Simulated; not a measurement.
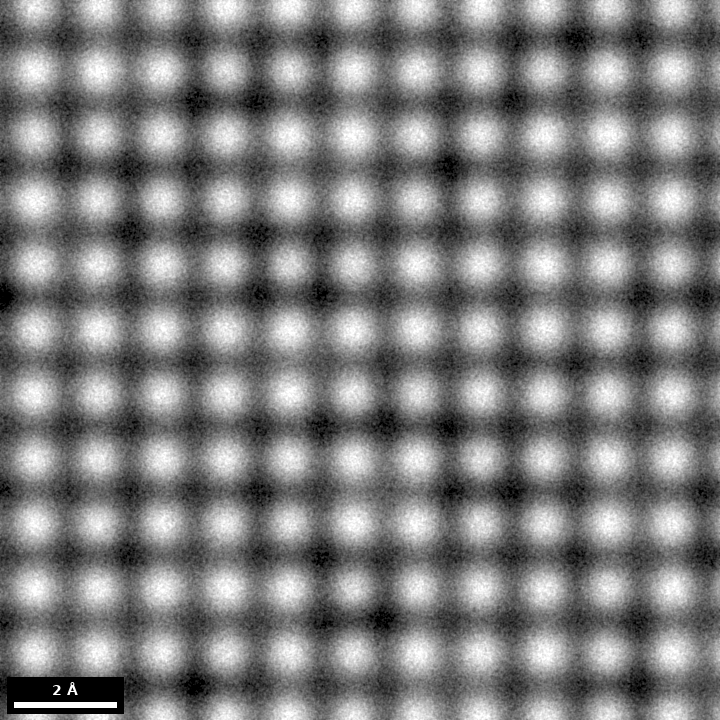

Dark-field STEM-like image of Cu (Cmcm, No. 63). Simulated incoherent Z contrast: every atom adds Z^1.6 spread by a probe of 0.74 Å full width; channelling and multiple scattering are left out. The probe carries 15 % of its weight in a tail 2.5 times as wide. The display is stretched by a gamma of 0.65; percentages refer to the linear signal. Shot noise and the speckle of an amorphous layer were added. Structure used: the end point of a relaxation with DFT PBE, scalar-relativistic, plane waves, PAW.

```
Cu
1.0
     2.47768    0.00000    0.00000
     0.00000    8.05746    0.00000
     0.00000    0.00000    2.51720
Cu
4
Direct
  0.00000 0.86594 0.25000
  0.50000 0.63406 0.75000
  0.50000 0.36594 0.25000
  0.00000 0.13406 0.75000
```

> Which beam direction gives this image, [010], [011], [101] or [102]? (Directions equivalent by symmetry count as one.)

[010]. The projected cells are 1.24 × 1.26 Å, 90° for [010]; 1.73 × 1.73 Å, 92° for [011]; 1.77 × 4.12 Å, 102° for [101]; 1.11 × 4.03 Å, 90° for [102], and the image repeats as the [010] one does.

The PBE cell relaxation behind this (2 atoms in its input) took 3.9 min on one thread (processor not recorded). The program was a development build.
